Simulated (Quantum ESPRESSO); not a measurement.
**SnSb: 7 runs along one coordinate**

System: SnSb (R-3m, 2 atoms in the cell).
Method: Kohn-Sham DFT of a periodic cell, PBEsol, PseudoDojo 0.4.1 SR PBEsol standard, no spin polarisation (Quantum ESPRESSO 7.5).

The 7 runs differ only in the geometry, by an even scaling of the cell at fixed fractional positions. The structure derives from an entry of the Crystallography Open Database.

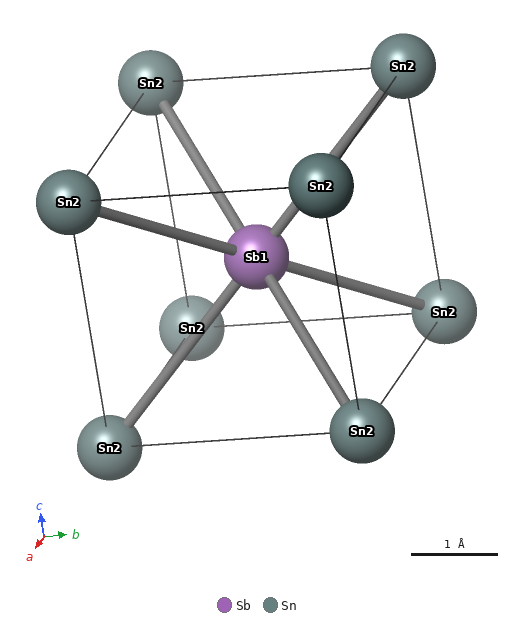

Figure 1. The structure of run 4 (ball-and-stick view of the reduced cell, seen slightly off an axis; atoms are numbered from 1 in the order of the input).

## Input of run 4
```
&CONTROL
  calculation = 'scf'
  prefix = 'pwscf'
  outdir = './tmp'
  pseudo_dir = './pseudo'
  tprnfor = .true.
  tstress = .true.
  disk_io = 'nowf'
/
&SYSTEM
  ibrav = 0
  nat = 2
  ntyp = 2
  ecutwfc = 80
  nbnd = 22
  occupations = 'smearing'
  smearing = 'fd'
  degauss = 0.00367493
/
&ELECTRONS
  conv_thr = 4d-10
  electron_maxstep = 120
  mixing_beta = 0.5
/
ATOMIC_SPECIES
Sb   121.7600 Sb.upf
Sn   118.7100 Sn.upf
CELL_PARAMETERS angstrom
   2.1534146819    1.2432745463    3.5737473948
  -2.1534146819    1.2432745463    3.5737473948
   0.0000000000   -2.4865490925    3.5737473948
ATOMIC_POSITIONS crystal
Sb     0.5000000000    0.5000000000    0.5000000000
Sn     0.0000000000    0.0000000000    0.0000000000
K_POINTS automatic
8 8 8 0 0 0
```

Command:
```bash
OMP_NUM_THREADS=1 pw.x -in pw.in > pw.out
```

Lattice vectors (Å) and fractional positions of run 4:
```
   2.153415    1.243275    3.573747
  -2.153415    1.243275    3.573747
   0.000000   -2.486549    3.573747
Sb  0.500000  0.500000  0.500000
Sn  0.000000  0.000000  0.000000
```

Run 2 differs from it as follows:
```diff
-   2.1534146819    1.2432745463    3.5737473948
-  -2.1534146819    1.2432745463    3.5737473948
-   0.0000000000   -2.4865490925    3.5737473948
+   2.1243109158    1.2264714791    3.5254475903
+  -2.1243109158    1.2264714791    3.5254475903
+   0.0000000000   -2.4529429581    3.5254475903
```

## Results, with one run withheld

| run | volume per atom (Å³) | free energy per atom, from the lowest run given (meV) | pressure (GPa) |
| --- | --- | --- | --- |
| 1 | 26.982 | 10.89 | 2.91 |
| 2 | 27.556 | ? | ? |
| 3 | 28.130 | 0.00 | 0.14 |
| 4 | 28.704 | 1.41 | −1.01 |
| 5 | 29.278 | 6.68 | −2.02 |
| 6 | 29.852 | 15.36 | −2.92 |
| 7 | 30.426 | 27.08 | −3.72 |

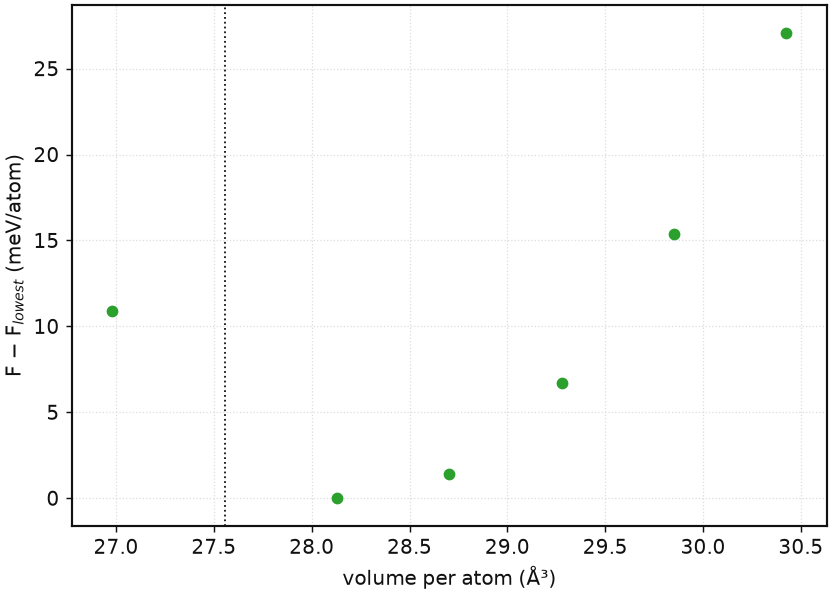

Figure 2. Free energy per atom of the runs given; the dotted line marks run 2.

What should run 2 give?

A cubic polynomial in V^(−2/3) (the Birch–Murnaghan form), fitted to the 6 runs given, misses them by at most 0.01 meV per atom. With x = V^(−2/3) − 0.10629 Å⁻², it reads F = 2.4579 − 3145.2 x + 9.7764e+05 x² + 4.8371e+06 x³ (meV per atom). At run 2 it gives 2.97 meV per atom, and the run itself gives 2.96. The slope of the fit gives a pressure −dF/dV of 1.49 GPa there, and the run prints 1.43 GPa. The two needn't agree exactly: the fit is approximate, and the printed stress carries an error of its own. The fit has its minimum at 28.222 Å³ per atom, where V d²F/dV² gives 58.8 GPa. Cell shape and fractional positions are held, so this is the stiffness under even scaling; the relaxed bulk modulus wasn't computed.

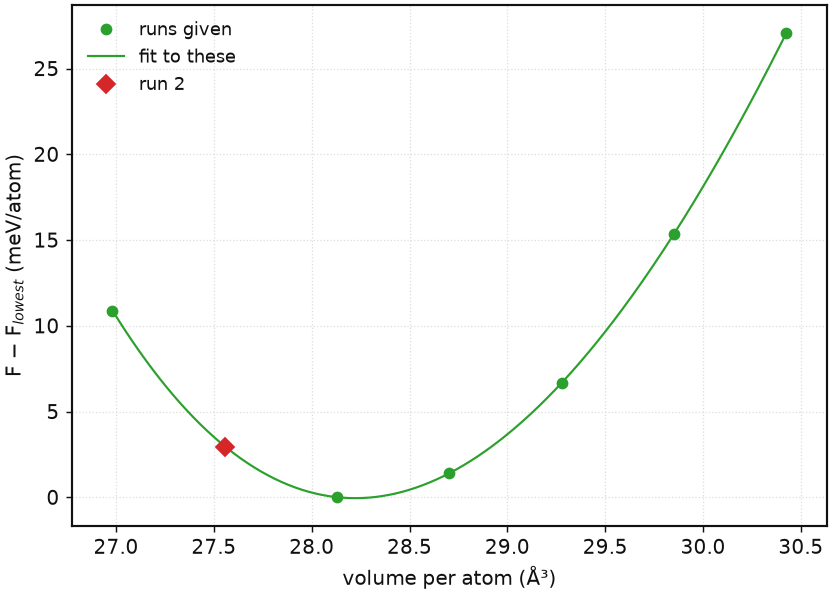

Figure 3. The fit and the withheld run.

## Some lines of the output (run 2)
```
[...]
     unit-cell volume          =     371.9098 (a.u.)^3
     number of k points=    65  Fermi-Dirac smearing, width (Ry)=  0.0037
     total energy              =    -338.82920199 Ry
     total energy              =    -338.83001787 Ry
     total energy              =    -338.83007709 Ry
     total energy              =    -338.83008138 Ry
     total energy              =    -338.83008223 Ry
     total energy              =    -338.83008226 Ry
     the Fermi energy is    10.9209 ev
!    total energy              =    -338.83008226 Ry
     The total energy is F=E-TS. E is the sum of the following terms:
     Computing stress (Cartesian axis) and pressure
          total   stress  (Ry/bohr**3)                   (kbar)     P=       14.35
```

Cost: 7 timed runs behind this (PBEsol single point; inputs of 2 atoms) took 66 to 80 s of wall time each (median 77 s), on one thread of Arm Neoverse V2. The hosts were shared, so the times are rough.
